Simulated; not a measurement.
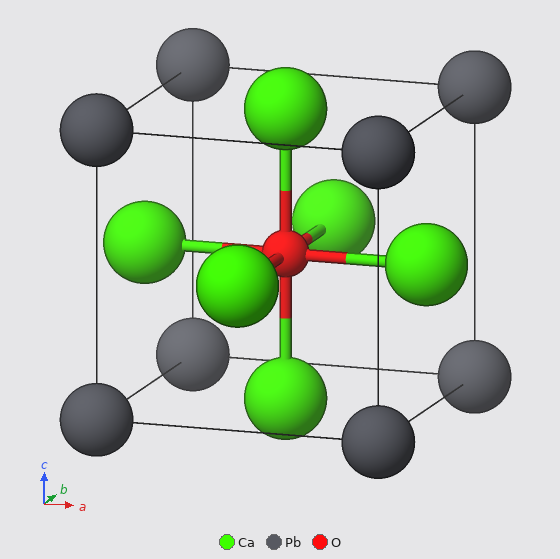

The figure gives a ball-and-stick picture of the atoms, viewed slightly off an axis. The parallelepiped is the simulation cell.

```yaml
crystal:
  lattice:
    - [4.83681, 0.00000, 0.00000]
    - [0.00000, 4.83681, 0.00000]
    - [0.00000, 0.00000, 4.83681]
  atoms:
    - { symbol: Ca, position: [0.00000, 0.50000, 0.50000] }
    - { symbol: Ca, position: [0.50000, 0.00000, 0.50000] }
    - { symbol: Ca, position: [0.50000, 0.50000, 0.00000] }
    - { symbol: Pb, position: [0.00000, 0.00000, 0.00000] }
    - { symbol: O, position: [0.50000, 0.50000, 0.50000] }
```

The calculation used an electronic-structure code, DFT r2SCAN, scalar-relativistic, plane waves, PAW, with E_cut = 500 eV, an 8×8×8 k-point mesh, Gaussian smearing of 0.01 eV, no spin polarisation.

Q: What does a Bader analysis give?

A: Ca +1.36 e; Pb -2.52 e; O -1.57 e. The transfer is large, as in an ionic solid.

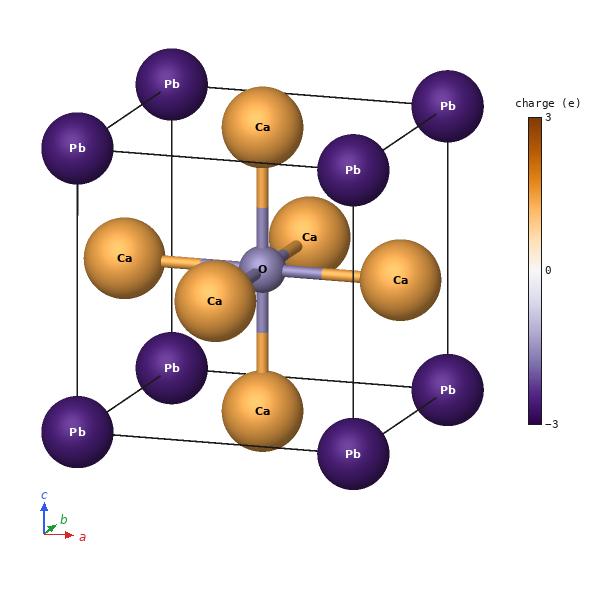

The atoms coloured by those charges.

It goes back to a structure as deposited in the Crystallography Open Database. Earlier steps of the study may have refined or changed the cell and positions. It was run through an electronic-structure code as a DFT input.

Timing: a run of the r2SCAN single point behind this (5 atoms in its input) took 25 s on 2 threads of Intel Xeon 6975P-C (Granite Rapids), with a peak memory of 0.71 GiB. Launch command: `dft run input.yaml --threads 2 --pin off --max-ram 5120MiB --backend cpu --events-out ev --progress --plain --runs-dir out`. The host was shared with other jobs. The program was a development build.
